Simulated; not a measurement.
## Single-point calculation of CsSnBr$_{3}$

CsSnBr$_{3}$ (5 atoms in the cell), computed with DFT LDA, scalar-relativistic, plane waves, PAW, no spin polarisation.

The structure derives from a Materials Project entry. It belongs to a series of runs on one base structure; here: as before, with the keys of group spin set back to the reference's. Figures and captions count atoms from 1; the log counts them from 0 in places.

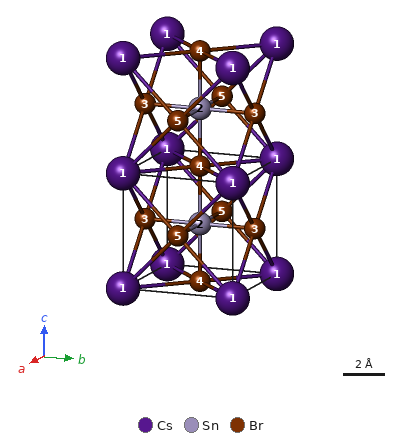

**Figure 1.** The structure (ball-and-stick view of the cell of the calculation, repeated 1 × 1 × 2, seen slightly off an axis; atoms are numbered from 1 in the order of the input).

Input file:
```yaml
crystal:
  lattice:
    - [5.83900561, 0.0, 0.0]
    - [0.0, 5.83900561, 0.0]
    - [0.0, 0.0, 5.83900561]
  atoms:
    - { symbol: Cs, position: [0.0, 0.0, 0.0] }
    - { symbol: Sn, position: [0.5, 0.5, 0.5] }
    - { symbol: Br, position: [0.5, 0.0, 0.5] }
    - { symbol: Br, position: [0.5, 0.5, 0.0] }
    - { symbol: Br, position: [0.0, 0.5, 0.5] }
basis:
  ecutwfc: 170
kpoints:
  mp_grid: { grid: [4, 4, 4] }
hamiltonian:
  xc: lda
scf:
  occupations: { method: cold, width: 0.0022 }
  max_iter: 80
  convergence: { dr2_threshold: "1e-10 eV" }
output:
  forces: true
  stress: true
  eigenvalues: true
```

Run on 1 thread of an x86-64 CPU, shared host.

Launched with:
```bash
dft run input.yaml --threads 1 --pin off --max-ram 1331MiB --backend cpu --events-out ev --progress --plain --runs-dir out
```

What the program printed:
```
Warning: basis.ecutwfc = 170 eV is below the records' recommended 420 eV, and the density's cutoff is lower with it unless basis.ecutrho_ratio is high enough to keep the records' density cutoff: compare with a run at a higher cutoff
Engine: dft, x86_64-unknown-linux-gnu
Pseudopotentials: kind: paw
Pseudopotential: Cs, paw, valence charge 9, recommended cutoff 420 eV (normal), Cs.paw
Pseudopotential: Sn, paw, valence charge 14, recommended cutoff 420 eV (normal), Sn.paw
Pseudopotential: Br, paw, valence charge 7, recommended cutoff 420 eV (normal), Br.paw
Functional definition: SPW92
  exchange = slater_x
  correlation = pw_c
Crystal: 5 atoms, lattice volume = 199.075 Å³
Basis set: ecut = 170 eV, 1021 PW (Γ)
Bands: 27, of which v1, the nominal top of the filled ones, is band 22 counted from 1 (21 counted from 0)
Symmetry: 48 space group operations
Space group: Pm-3m (ITA 221), of the structure as read, at distance tolerance 5.8e-5 Å
k-points: 10 of 64
Non-local potential: Cs, projectors of the file, l = 0: 3, l = 1: 2, l = 2: 2, l = 3: 2
Non-local potential: Sn, projectors of the file, l = 0: 2, l = 1: 2, l = 2: 2, l = 3: 2
Non-local potential: Br, projectors of the file, l = 0: 2, l = 1: 2, l = 2: 2
PAW form: soft (Blöchl's): semilocal exchange-correlation on the pseudo side does not see the compensation charge
PAW frozen core: Cs, regenerated for the run's functional, and the local potential with it (the file was generated under x = pbe(κ = 0.804, μ = 0.2195149727645171), c = pbe(β = 0.06672455060314922))
PAW frozen core: Sn, regenerated for the run's functional, and the local potential with it (the file was generated under x = pbe(κ = 0.804, μ = 0.2195149727645171), c = pbe(β = 0.06672455060314922))
PAW frozen core: Br, regenerated for the run's functional, and the local potential with it (the file was generated under x = pbe(κ = 0.804, μ = 0.2195149727645171), c = pbe(β = 0.06672455060314922))
PAW one-centre angular grid: Cs, 194 points (default); XC on 64 Gauss nodes
PAW one-centre angular grid: Sn, 590 points (default); XC on 64 Gauss nodes
PAW one-centre angular grid: Br, 110 points (default); XC on 64 Gauss nodes
Initial density: superposition of atomic densities (neutral atoms: chi_scale 0, normalization atom), corrected by the library's trained network
Initial wavefunctions: pseudopotential atomic-orbital guess
Functional: x = slater, c = lda
SCF iter   1: F=—  HF=-19449.738986 eV  |F-HF|=—  |Δ(HF+E_count)|=         —  Δρ=5.08e-2  dr2=2.67e0  ethr=1.77e-3  ⟨swp⟩=7.1  Hψ=1367  notcnv=0
preconditioner: auto → Resta (q_TF=auto, 2.121 Å⁻¹)  ε∞=3.2  [insulator: Δε(μ)=0.812 eV  Ē_g=9.956 eV  σ=0.002 eV  W_gap=1.00  n_scr=26 (ndim 8)  ℏωp=14.9 eV  f_vac=0.062  D(μ)=0.00/eV (n_scr^D=0)  ε∞_Penn≈3.2]
SCF iter   2: F=—  HF=-19447.750802 eV  |F-HF|=—  |Δ(HF+E_count)|=    1.99e0  S|Δr|=    0.00e0  Δρ=1.87e-2  dr2=2.97e-1  ethr=1.77e-3  ⟨swp⟩=2.9  Hψ=630  notcnv=0  defer=9
SCF iter   3: F=—  HF=-19447.533856 eV  |F-HF|=—  |Δ(HF+E_count)|=   2.17e-1  S|Δr|=    0.00e0  Δρ=2.41e-3  dr2=4.86e-3  ethr=6.74e-4  ⟨swp⟩=2.9  Hψ=543  notcnv=0  defer=9
SCF iter   4: F=—  HF=-19447.534381 eV  |F-HF|=—  |Δ(HF+E_count)|=   5.24e-4  S|Δr|=    0.00e0  Δρ=2.89e-4  dr2=2.34e-4  ethr=1.11e-5  ⟨swp⟩=2.3  Hψ=406  notcnv=0  defer=10
SCF iter   5: F=—  HF=-19447.534311 eV  |F-HF|=—  |Δ(HF+E_count)|=   6.94e-5  S|Δr|=    0.00e0  Δρ=6.25e-5  dr2=2.01e-5  ethr=5.32e-7  ⟨swp⟩=2.9  Hψ=551  notcnv=0  defer=10
SCF iter   6: F=—  HF=-19447.534312 eV  |F-HF|=—  |Δ(HF+E_count)|=   1.99e-7  S|Δr|=    0.00e0  Δρ=2.61e-5  dr2=1.36e-6  ethr=4.56e-8  ⟨swp⟩=2.0  Hψ=496  notcnv=0  defer=10
SCF iter   7: F=—  HF=-19447.534310 eV  |F-HF|=—  |Δ(HF+E_count)|=   1.22e-6  S|Δr|=    0.00e0  Δρ=3.91e-6  dr2=4.89e-8  ethr=3.09e-9  ⟨swp⟩=2.0  Hψ=488  notcnv=0  defer=10
SCF iter   8: F=—  HF=-19447.534310 eV  |F-HF|=—  |Δ(HF+E_count)|=   3.13e-9  S|Δr|=    0.00e0  Δρ=6.28e-7  dr2=8.99e-10  ethr=1.11e-10  ⟨swp⟩=2.6  Hψ=442  notcnv=0  defer=10
SCF iter   9: F=-19447.534310 eV  HF=-19447.534310 eV  |F-HF|=7.28e-12  |Δ(HF+E_count)|=  3.20e-10  S|Δr|=    0.00e0  Δρ=6.20e-8  dr2=1.18e-11  ethr=1.00e-12  ⟨swp⟩=10.3  Hψ=1191  notcnv=0
the search or the solves at the SCF's close seem to have found levels that the self-consistency loop had missed (the run counts 1). By its estimate they hold under 1e-12 electrons; where the run keeps them, the occupations were computed again with them
SCF 1 converged in 9 iterations: F = -19447.534310 eV  dr2 = 1.18e-11
  greatest PAW one-centre occupation: 1.087 electrons in one spin orbital (limit 2), on the Sn atom at site 1 (counted from 0), in its partial waves of l = 2
```

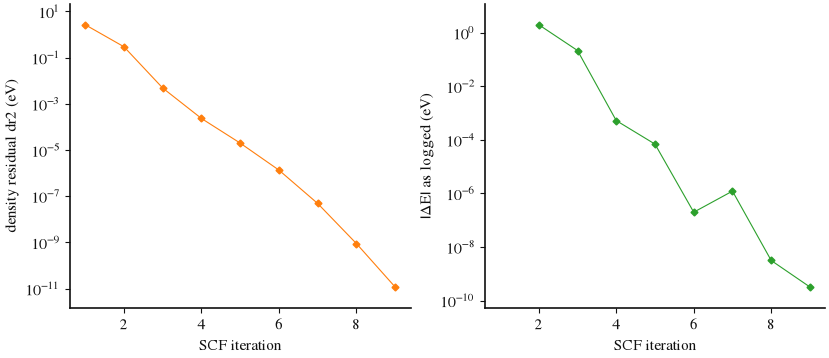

**Figure 2.** Convergence of the self-consistent field: density residual dr2 and size of the energy change against the SCF iteration. The residual falls at every step.

```
SCF converged after 9 iterations
Stability not checked: this state was not tested for a lower state beside it, because cold or Methfessel-Paxton smearing, or corrected tetrahedra, fill the levels in a way that the test cannot read (fill_not_monotonic; see scf.lower_state_search)
Free energy (F): -19447.534310 eV
Harris-Foulkes:  -19447.534310 eV  (|F-HF|=7.28e-12)
Internal energy: -19447.534310 eV  (E = F + TS)
E sigma→0 (E₀):  -19447.534310 eV
Fermi energy:    4.218970 eV
Step filling:    the computed levels leave a gap of 1.0056 eV = 457.1 smearing widths at the electron count; against every level under it full and every level over it empty, smearing changes F+E_penalty+E_count by +0.00e0 meV and its σ→0 estimate by +0.00e0 meV
--- Per-component energies (eV) ---
  E_band       = -321.080502
  E_kinetic    = 761.025172
  E_local      = -2514.772743  (includes V_loc(G=0)·N_el)
  E_nonlocal   = 206.102335
  E_hartree    = 1087.473291
  E_xc         = -1341.102558
  E_vxc        = -546.509719  (∫ρ·V_xc dr)
  E_paw        = -15362.764872  (= ΣΔE_a)
  E_vpaw       = -401.871870  (= ΣTr[D̂ρ^β])
  E_aug_tail   = -0.000149  (compensation charges beyond the density's cutoff)
  E_ewald      = -2284.809775
  E_core_change = 1.314988  (= ΣΔE_core)
  E_smearing   = -0.000000  (= −TS)
  E_closure    = -0.000000  (closes the sum)
  Σ components = -19447.534310   (vs F -19447.534310, Δ=0.00e0)
--- Forces (eV/Å), atoms counted from 1 ---
  atom   1  Cs    -0.00000000     0.00000000     0.00000000
  atom   2  Sn     0.00000000     0.00000000    -0.00000000
  atom   3  Br     0.00000000    -0.00000000    -0.00000000
  atom   4  Br    -0.00000000     0.00000000    -0.00000000
  atom   5  Br     0.00000000     0.00000000     0.00000000
  max |Σ_I F_I| component: 9.06e-29 eV/Å
--- Stress (GPa, compression-positive) ---
       -1.663761       0.000000       0.000000
        0.000000      -1.663761       0.000000
        0.000000       0.000000      -1.663761
  P = ⅓ Tr σ = -1.6638 GPa (-16.638 kbar)
--- Band table (eV; the first three rows and the last of 10) ---
  k-point 0: bands = ["-20.3400", "-20.3400", "-20.2788", "-20.2788", "-20.2788", "-17.9591", "-10.7824", "-10.1612", "-10.1612", "-4.6997", "-4.6997", "-4.6997", "-2.7708", "-1.0456", "-1.0456", "-1.0456", "1.2062", "1.2062", "1.2062", "1.3395", "1.3395", "1.3395", "6.3036", "7.4000", "7.4000", "8.0412", "8.0412"]
  k-point 1: bands = ["-20.2166", "-20.0637", "-20.0637", "-20.0244", "-20.0168", "-17.9427", "-10.7089", "-10.1176", "-10.0585", "-4.6912", "-4.6912", "-4.6894", "-3.3394", "-0.9875", "-0.9875", "-0.0188", "1.1303", "1.1303", "1.1377", "1.2744", "1.2744", "1.3693", "6.8820", "7.3521", "7.7936", "7.8599", "8.2686"]
  k-point 2: bands = ["-20.3790", "-20.3790", "-20.2778", "-20.2137", "-20.2060", "-17.9554", "-10.6136", "-10.3446", "-10.1417", "-4.6845", "-4.6845", "-4.6826", "-3.6963", "-0.9511", "-0.9511", "0.5277", "1.0274", "1.0274", "1.0646", "1.2180", "1.2180", "1.9636", "5.6391", "7.7452", "8.4112", "8.4112", "8.4132"]
  k-point 9: bands = ["-20.0774", "-20.0774", "-19.7542", "-19.7542", "-19.7542", "-17.9280", "-10.2105", "-10.2105", "-10.2105", "-5.0695", "-4.7395", "-4.7395", "-4.7395", "0.4411", "0.4411", "0.4411", "0.9009", "0.9009", "1.7184", "1.7184", "1.7184", "3.7146", "4.7202", "4.7202", "4.7202", "7.7446", "8.4846"]
```

Summary:

```csv
quantity,value
outcome,converged
space group (tolerance 0.01 Å),Pm-3m (221)
electrons treated,44
free energy,−19447.5343 eV
Fermi energy,4.219 eV
gap on the k-point mesh,1.01 eV
pressure,−1.66 GPa
largest force (length of the vector),under 0.001 eV/Å
wall time,5.3 s (CPU time 3.4 s; the host was busy)
peak memory,0.33 GiB
```

Remarks:

The program warns: the cutoff is below the recommended one.
